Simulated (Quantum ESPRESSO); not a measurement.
# Na (Im-3m) in Quantum ESPRESSO: a series of runs

Runs on Na. Level: PBEsol. Tasks: relaxation of cell and atoms.

Everything below comes from runs of Quantum ESPRESSO 7.5. Logs are shortened: lines on timing, memory, paths and dates and some standing lists are left out, and cuts for length are marked.

## 1. The structure

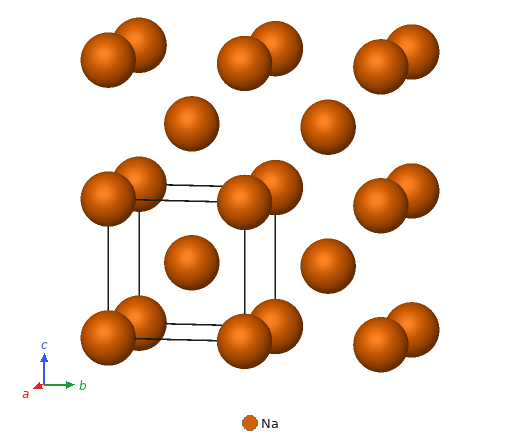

The structure, seen slightly off an axis (sodium orange).

## 2. Relaxation of cell and atoms, PBEsol, target pressure 10 GPa, at which the enthalpy is minimised

Contents of pw.in:

```
&CONTROL
  calculation = 'vc-relax'
  prefix = 'pwscf'
  outdir = './tmp'
  pseudo_dir = './pseudo'
  tprnfor = .true.
  tstress = .true.
  disk_io = 'low'
  nstep = 40
  forc_conv_thr = 0.0004
  etot_conv_thr = 1d-05
/
&SYSTEM
  ibrav = 0
  nat = 1
  ntyp = 1
  ecutwfc = 63
  ecutrho = 506
  nbnd = 10
  input_dft = 'pbesol'
  occupations = 'smearing'
  smearing = 'fd'
  degauss = 0.00367493
/
&ELECTRONS
  conv_thr = 2d-10
  electron_maxstep = 120
  mixing_beta = 0.5
/
&IONS
  ion_dynamics = 'bfgs'
/
&CELL
  cell_dynamics = 'bfgs'
  press = 100
  press_conv_thr = 0.3
/
ATOMIC_SPECIES
Na    22.9898 na_pbe_v1.5.uspp.F.UPF
CELL_PARAMETERS angstrom
  -2.1410000000    2.1410000000    2.1410000000
   2.1410000000   -2.1410000000    2.1410000000
   2.1410000000    2.1410000000   -2.1410000000
ATOMIC_POSITIONS crystal
Na     0.0000000000    0.0000000000    0.0000000000
K_POINTS automatic
9 9 9 0 0 0
```

Potentials or basis: SSSP 1.3 efficiency PBE.

Command:

```
> OMP_NUM_THREADS=1 pw.x -in pw.in > pw.out
```

pw.out:

```text
This program is part of the open-source Quantum ESPRESSO suite
     for quantum simulation of materials; please cite
         "P. Giannozzi et al., J. Phys.:Condens. Matter 21 395502 (2009);
         "P. Giannozzi et al., J. Phys.:Condens. Matter 29 465901 (2017);
         "P. Giannozzi et al., J. Chem. Phys. 152 154105 (2020);
     in publications or presentations arising from this work. More details at

     IMPORTANT: XC functional enforced from input :
     Exchange-correlation= PBESOL
                           (   1   4  10   8   0   0   0)
     Any further DFT definition will be discarded
     Please, verify this is what you really want

     Message from routine setup:
     using ibrav=0 with symmetry is DISCOURAGED, use correct ibrav instead

     G-vector sticks info
     --------------------
     sticks:   dense  smooth     PW     G-vecs:    dense   smooth      PW
     Sum        1857     921    281                50765    17861    3043

     Using Slab Decomposition

     bravais-lattice index     =            0
     lattice parameter (alat)  =       7.0077  a.u.
     unit-cell volume          =     264.9150 (a.u.)^3
     number of atoms/cell      =            1
     number of atomic types    =            1
     number of electrons       =         9.00
     number of Kohn-Sham states=           10
     kinetic-energy cutoff     =      63.0000  Ry
     charge density cutoff     =     506.0000  Ry
     scf convergence threshold =      2.0E-10
     mixing beta               =       0.5000
     number of iterations used =            8  plain     mixing
     energy convergence thresh.=      1.0E-05
     force convergence thresh. =      4.0E-04
     press convergence thresh. =      3.0E-01
     Exchange-correlation= PBESOL
                           (   1   4  10   8   0   0   0)
     nstep                     =           40

     celldm(1)=   7.007711  celldm(2)=   0.000000  celldm(3)=   0.000000
     celldm(4)=   0.000000  celldm(5)=   0.000000  celldm(6)=   0.000000

     crystal axes: (cart. coord. in units of alat)
               a(1) = (  -0.577350   0.577350   0.577350 )
               a(2) = (   0.577350  -0.577350   0.577350 )
               a(3) = (   0.577350   0.577350  -0.577350 )

     reciprocal axes: (cart. coord. in units 2 pi/alat)
               b(1) = ( -0.000000  0.866025  0.866025 )
               b(2) = (  0.866025 -0.000000  0.866025 )
               b(3) = (  0.866025  0.866025  0.000000 )

     PseudoPot. # 1 for Na read from file:
     na_pbe_v1.5.uspp.F.UPF
     Pseudo is Ultrasoft, Zval =  9.0
     Generated by new atomic code, or converted to UPF format
     Using radial grid of  819 points,  5 beta functions with:
                l(1) =   0
                l(2) =   0
                l(3) =   1
                l(4) =   1
                l(5) =   2
     Q(r) pseudized with  8 coefficients,  rinner =    1.250   1.250   1.250
                                                       1.250   1.250

     atomic species   valence    mass     pseudopotential
     Na                9.00    22.98980     Na( 1.00)

     48 Sym. Ops., with inversion, found

   Cartesian axes

     site n.     atom                  positions (alat units)
         1        Na     tau(   1) = (   0.0000000   0.0000000   0.0000000  )

     number of k points=    35  Fermi-Dirac smearing, width (Ry)=  0.0037
                       cart. coord. in units 2pi/alat
        k(    1) = (   0.0000000   0.0000000   0.0000000), wk =   0.0027435
        k(    2) = (   0.0962250   0.0962250   0.0000000), wk =   0.0329218
        k(    3) = (   0.1924501   0.1924501   0.0000000), wk =   0.0329218
        k(    4) = (   0.2886751   0.2886751   0.0000000), wk =   0.0329218
        k(    5) = (   0.3849002   0.3849002   0.0000000), wk =   0.0329218
        k(    6) = (   0.1924501   0.0962250   0.0962250), wk =   0.0658436
[... 27 lines left out ...]
        k(   34) = (  -0.7698004  -0.0962250  -0.0962250), wk =   0.0219479
        k(   35) = (   0.0000000   0.0000000   0.7698004), wk =   0.0164609

     Dense  grid:    50765 G-vectors     FFT dimensions: (  54,  54,  54)

     Smooth grid:    17861 G-vectors     FFT dimensions: (  36,  36,  36)

     Initial potential from superposition of free atoms

     starting charge       8.9937, renormalised to       9.0000
     Starting wfcs are    5 randomized atomic wfcs +    5 random wfcs

     Self-consistent Calculation

     iteration #  1     ecut=    63.00 Ry     beta= 0.50
     Davidson diagonalization with overlap
     ethr =  1.00E-02,  avg # of iterations =  6.9

     Threshold (ethr) on eigenvalues was too large:
     Diagonalizing with lowered threshold

     Davidson diagonalization with overlap
     ethr =  2.07E-05,  avg # of iterations =  5.9

     total energy              =     -95.10950944 Ry
     estimated scf accuracy    <       0.00192690 Ry

     iteration #  2     ecut=    63.00 Ry     beta= 0.50
     Davidson diagonalization with overlap
     ethr =  2.14E-05,  avg # of iterations =  2.0
[... 248 lines left out ...]
     Computing stress (Cartesian axis) and pressure

          total   stress  (Ry/bohr**3)                   (kbar)     P=       -5.63
  -0.00003827   0.00000000   0.00000000           -5.63        0.00        0.00
   0.00000000  -0.00003827   0.00000000            0.00       -5.63        0.00
   0.00000000   0.00000000  -0.00003827            0.00        0.00       -5.63

     BFGS Geometry Optimization
     Energy error            =      1.1E-02 Ry
     Gradient error          =      0.0E+00 Ry/Bohr
     Cell gradient error     =      1.1E+02 kbar

     number of scf cycles    =   1
     number of bfgs steps    =   0

     enthalpy           new  =     -94.9295990542 Ry

     new trust radius        =       0.0584361857 bohr
     new conv_thr            =       0.0000000002 Ry

     new unit-cell volume =    250.90281 a.u.^3 (    37.17996 Ang^3 )
     density =      1.02678 g/cm^3

CELL_PARAMETERS (angstrom)
  -2.102566031   2.102566031   2.102566031
   2.102566031  -2.102566031   2.102566031
   2.102566031   2.102566031  -2.102566031

ATOMIC_POSITIONS (crystal)
Na               0.0000000000        0.0000000000        0.0000000000

     NEW-OLD atomic charge density approx. for the potential
     New effective cutoffs (rho, wfc):  523.90   65.31

     Self-consistent Calculation

     iteration #  1     ecut=    63.00 Ry     beta= 0.50
     Davidson diagonalization with overlap
     ethr =  1.00E-06,  avg # of iterations =  4.0

     Threshold (ethr) on eigenvalues was too large:
     Diagonalizing with lowered threshold

     Davidson diagonalization with overlap
     ethr =  5.57E-08,  avg # of iterations =  1.0

     total energy              =     -95.10891176 Ry
     estimated scf accuracy    <       0.00000460 Ry

[... 52 further cycles ...]
     iteration #  4     ecut=    63.00 Ry     beta= 0.50
     Davidson diagonalization with overlap
     ethr =  3.39E-12,  avg # of iterations =  1.5

     End of self-consistent calculation

          k = 0.0000 0.0000 0.0000 (  2243 PWs)   bands (ev):

   -48.3023 -20.1443 -20.1443 -20.1443  -0.1349  19.9179  19.9179  19.9179
    21.3440  21.3440
[... 192 lines left out ...]
     Computing stress (Cartesian axis) and pressure

          total   stress  (Ry/bohr**3)                   (kbar)     P=       99.94
   0.00067941  -0.00000000  -0.00000000           99.94       -0.00       -0.00
  -0.00000000   0.00067941  -0.00000000           -0.00       99.94       -0.00
  -0.00000000  -0.00000000   0.00067941           -0.00       -0.00       99.94

     Energy error            =      2.2E-06 Ry
     Gradient error          =      0.0E+00 Ry/Bohr
     Cell gradient error     =      5.6E-02 kbar

     bfgs converged in   8 scf cycles and   7 bfgs steps
     (criteria: energy <  1.0E-05 Ry, force <  4.0E-04 Ry/Bohr, cell <  3.0E-01 kbar)

     End of BFGS Geometry Optimization

     Final enthalpy           =     -94.9874995002 Ry

Begin final coordinates
     new unit-cell volume =    148.30892 a.u.^3 (    21.97711 Ang^3 )
     density =      1.73706 g/cm^3

CELL_PARAMETERS (angstrom)
  -1.764561882   1.764561882   1.764561882
   1.764561882  -1.764561882   1.764561882
   1.764561882   1.764561882  -1.764561882

ATOMIC_POSITIONS (crystal)
Na               0.0000000000        0.0000000000        0.0000000000
End final coordinates

     Final scf calculation at the relaxed structure.
     The G-vectors are recalculated for the final unit cell
     Results may differ from those at the preceding step.

     G-vector sticks info
     --------------------
     sticks:   dense  smooth     PW     G-vecs:    dense   smooth      PW
     Sum        1267     627    201                28675    10005    1745

     Using Slab Decomposition

     bravais-lattice index     =            0
     lattice parameter (alat)  =       7.0077  a.u.
     unit-cell volume          =     148.3089 (a.u.)^3
     number of atoms/cell      =            1
     number of atomic types    =            1
     number of electrons       =         9.00
     number of Kohn-Sham states=           10
     kinetic-energy cutoff     =      63.0000  Ry
     charge density cutoff     =     506.0000  Ry
     scf convergence threshold =      2.0E-12
     mixing beta               =       0.5000
     number of iterations used =            8  plain     mixing
     press convergence thresh. =      3.0E-01
     Exchange-correlation= PBESOL
                           (   1   4  10   8   0   0   0)

     celldm(1)=   7.007711  celldm(2)=   0.000000  celldm(3)=   0.000000
     celldm(4)=   0.000000  celldm(5)=   0.000000  celldm(6)=   0.000000

     crystal axes: (cart. coord. in units of alat)
               a(1) = (  -0.475839   0.475839   0.475839 )
               a(2) = (   0.475839  -0.475839   0.475839 )
               a(3) = (   0.475839   0.475839  -0.475839 )

     reciprocal axes: (cart. coord. in units 2 pi/alat)
               b(1) = (  0.000000  1.050777  1.050777 )
               b(2) = (  1.050777  0.000000  1.050777 )
               b(3) = (  1.050777  1.050777  0.000000 )

     PseudoPot. # 1 for Na read from file:
     na_pbe_v1.5.uspp.F.UPF
     Pseudo is Ultrasoft, Zval =  9.0
     Generated by new atomic code, or converted to UPF format
     Using radial grid of  819 points,  5 beta functions with:
                l(1) =   0
                l(2) =   0
                l(3) =   1
                l(4) =   1
                l(5) =   2
     Q(r) pseudized with  8 coefficients,  rinner =    1.250   1.250   1.250
                                                       1.250   1.250

     atomic species   valence    mass     pseudopotential
     Na                9.00    22.98980     Na( 1.00)

     48 Sym. Ops., with inversion, found

   Cartesian axes

     site n.     atom                  positions (alat units)
         1        Na     tau(   1) = (   0.0000000   0.0000000   0.0000000  )

     number of k points=    35  Fermi-Dirac smearing, width (Ry)=  0.0037
                       cart. coord. in units 2pi/alat
        k(    1) = (   0.0000000   0.0000000   0.0000000), wk =   0.0027435
        k(    2) = (   0.1167530   0.1167530   0.0000000), wk =   0.0329218
        k(    3) = (   0.2335059   0.2335059   0.0000000), wk =   0.0329218
        k(    4) = (   0.3502589   0.3502589   0.0000000), wk =   0.0329218
        k(    5) = (   0.4670118   0.4670118   0.0000000), wk =   0.0329218
        k(    6) = (   0.2335059   0.1167530   0.1167530), wk =   0.0658436
[... 27 lines left out ...]
        k(   34) = (  -0.9340237  -0.1167530  -0.1167530), wk =   0.0219479
        k(   35) = (  -0.0000000  -0.0000000   0.9340237), wk =   0.0164609

     Dense  grid:    28675 G-vectors     FFT dimensions: (  45,  45,  45)

     Smooth grid:    10005 G-vectors     FFT dimensions: (  30,  30,  30)

     Initial potential from superposition of free atoms

     starting charge       8.9937, renormalised to       9.0000
     Starting wfcs are    5 randomized atomic wfcs +    5 random wfcs

     Self-consistent Calculation

     iteration #  1     ecut=    63.00 Ry     beta= 0.50
     Davidson diagonalization with overlap
     c_bands:  2 eigenvalues not converged
     c_bands:  1 eigenvalues not converged
     c_bands:  1 eigenvalues not converged
     ethr =  1.00E-06,  avg # of iterations = 13.9

     total energy              =     -95.08774304 Ry
     estimated scf accuracy    <       0.00318599 Ry
[... 252 lines left out ...]
     Computing stress (Cartesian axis) and pressure

          total   stress  (Ry/bohr**3)                   (kbar)     P=       99.61
   0.00067713  -0.00000000   0.00000000           99.61       -0.00        0.00
  -0.00000000   0.00067713  -0.00000000           -0.00       99.61       -0.00
  -0.00000000  -0.00000000   0.00067713           -0.00       -0.00       99.61

=------------------------------------------------------------------------------=
   JOB DONE.
=------------------------------------------------------------------------------=
```

Wall time 85 s (1 thread of Arm Neoverse V2, shared host); peak memory 0.15 GiB.

Results:

* Free energy: -1293.7401 eV
* Relaxed volume: 21.98 Å³/atom
* Relaxed cell: a = 3.056 Å, b = 3.056 Å, c = 3.056 Å, α = 109.47°, β = 109.47°, γ = 109.47°
* Space group after relaxing (to 0.05 Å): Im-3m (No. 229)
* Energy change on relaxing (the enthalpy is what falls): +290.7 meV/atom
* Ionic steps: 8
* Pressure after relaxing: 10.0 GPa
* Band gap on the k mesh: none (metal or under the smearing width)

Step by step:
```
step  energy change (eV)  largest force (eV/Å)  pressure (GPa)  volume (Å³)
   1              0.0000                0.0000           -0.56        39.26
   2             -0.0052                0.0000           -0.22        37.18
   3             -0.0033                0.0000            0.47        34.20
   4              0.0276                0.0000            2.06        30.05
   5              0.1652                0.0000            6.43        24.46
   6              0.3389                0.0000           11.35        21.25
   7              0.2863                0.0000            9.87        22.05
   8              0.2907                0.0000            9.99        21.98
```

Final structure:
```xyz
1
Lattice="-1.7646 1.7646 1.7646 1.7646 -1.7646 1.7646 1.7646 1.7646 -1.7646" Properties=species:S:1:pos:R:3 pbc="T T T"
Na    0.0000    0.0000    0.0000
```

Levels at points of the mesh, in eV from the Fermi level:
```csv
k point,band 2,band 3,band 4,band 5,band 6,band 7
"(0.00, 0.00, 0.00)",-24.56,-24.56,-24.56,-4.55,15.50,15.50
```

Caveat: the potentials were made for another functional, which shifts forces and pressure; the volume moved by over 15 % at a fixed basis, so the end points are rough.

## 3. Relaxation of cell and atoms, PBEsol, target pressure 20 GPa, at which the enthalpy is minimised

pw.in, as its differences from that of step 2:

```diff
@@ -34,3 +34,3 @@
   cell_dynamics = 'bfgs'
-  press = 100
+  press = 200
   press_conv_thr = 0.3
```

Potentials or basis: SSSP 1.3 efficiency PBE.

Command:

```
> OMP_NUM_THREADS=1 pw.x -in pw.in > pw.out
```

It took 81 s on 1 thread of Arm Neoverse V2, shared host; peak memory 0.15 GiB.

The run converged. Its results:

```
Free energy                                            : -1293.3927 eV
Relaxed volume                                         : 18.11 Å³/atom
Relaxed cell                                           : a = 2.865 Å, b = 2.865 Å, c = 2.865 Å, α = 109.47°, β = 109.47°, γ = 109.47°
Space group after relaxing (to 0.05 Å)                 : Im-3m (No. 229)
Energy change on relaxing (the enthalpy is what falls) : +637.8 meV/atom
Ionic steps                                            : 8
Pressure after relaxing                                : 20.0 GPa
Band gap on the k mesh                                 : none (metal or under the smearing width)
```

The path:
| step | energy change (eV) | largest force (eV/Å) | pressure (GPa) | volume (Å³) |
| --- | --- | --- | --- | --- |
| 1 | 0.0000 | 0.0000 | -0.56 | 39.26 |
| 2 | -0.0055 | 0.0000 | 0.19 | 35.28 |
| 3 | 0.0303 | 0.0000 | 2.17 | 29.84 |
| 4 | 0.2444 | 0.0000 | 8.69 | 22.77 |
| 5 | 0.9149 | 0.0000 | 28.46 | 16.26 |
| 6 | 0.5881 | 0.0000 | 18.53 | 18.52 |
| 7 | 0.6330 | 0.0000 | 19.86 | 18.15 |
| 8 | 0.6378 | 0.0000 | 20.00 | 18.11 |

Final structure:
```
Na
1.0
    -1.65430    1.65430    1.65430
     1.65430   -1.65430    1.65430
     1.65430    1.65430   -1.65430
Na
1
Direct
  0.00000 0.00000 0.00000
```

Levels at points of the mesh, in eV from the Fermi level:
```csv
k point,band 1,band 2,band 3,band 4,band 5,band 6,band 7,band 8
"(0.00, 0.00, 0.00)",-52.91,-24.68,-24.68,-24.68,-5.14,17.07,17.07,17.07
```

Caveat: the potentials were made for another functional, which shifts forces and pressure; the volume moved by over 15 % at a fixed basis, so the end points are rough.

## 4. Relaxation of cell and atoms, PBEsol, target pressure 30 GPa, at which the enthalpy is minimised

pw.in, as its differences from that of step 3:

```diff
@@ -34,3 +34,3 @@
   cell_dynamics = 'bfgs'
-  press = 200
+  press = 300
   press_conv_thr = 0.3
```

Command:

```
> OMP_NUM_THREADS=1 pw.x -in pw.in > pw.out
```

It took 73 s on 1 thread of Arm Neoverse V2, shared host; peak memory 0.15 GiB.

It converged, with:

| Property | Result |
| --- | --- |
| Free energy | -1293.0668 eV |
| Relaxed volume | 15.99 Å³/atom |
| Relaxed cell | a = 2.749 Å, b = 2.749 Å, c = 2.749 Å, α = 109.47°, β = 109.47°, γ = 109.47° |
| Space group after relaxing (to 0.05 Å) | Im-3m (No. 229) |
| Energy change on relaxing (the enthalpy is what falls) | +963.6 meV/atom |
| Ionic steps | 7 |
| Pressure after relaxing | 30.0 GPa |
| Band gap on the k mesh | none (metal or under the smearing width) |

The path:
```csv
step,energy change (eV),largest force (eV/Å),pressure (GPa),volume (Å³)
1,0.0000,0.0000,-0.56,39.26
2,-0.0006,0.0000,0.69,33.45
3,0.1156,0.0000,4.97,25.86
4,0.8264,0.0000,25.71,16.78
5,1.0282,0.0000,32.06,15.65
6,0.9610,0.0000,29.92,16.00
7,0.9636,0.0000,30.00,15.99
```

Final structure:
```xyz
1
Lattice="-1.5870 1.5870 1.5870 1.5870 -1.5870 1.5870 1.5870 1.5870 -1.5870" Properties=species:S:1:pos:R:3 pbc="T T T"
Na    0.0000    0.0000    0.0000
```

Levels at points of the mesh, in eV from the Fermi level:
| k point | band 2 | band 3 | band 4 | band 5 | band 6 | band 7 |
| --- | --- | --- | --- | --- | --- | --- |
| (0.00, 0.00, 0.00) | -24.84 | -24.84 | -24.84 | -5.55 | 18.10 | 18.10 |

Caveat: the potentials were made for another functional, which shifts forces and pressure; the volume moved by over 15 % at a fixed basis, so the end points are rough.

## 5. The runs side by side

| cell | gap on the mesh (eV) | pressure (GPa) |
| --- | --- | --- |
| relaxed to 10 GPa | none | 10.0 |
| relaxed to 20 GPa | none | 20.0 |
| relaxed to 30 GPa | none | 30.0 |

Alike in all rows: task relaxation of cell and atoms; level PBEsol; potentials or basis SSSP 1.3 efficiency PBE; no spin polarisation; k mesh 9 × 9 × 9; cutoff (eV) 857; smearing fermi-dirac 0.05 eV.

Caveats: the potentials were made for another functional, which shifts forces and pressure; the volume moved by over 15 % at a fixed basis, so the end points are rough.

Total energies depend on the potentials used, so only differences within one code and one set of settings carry meaning.
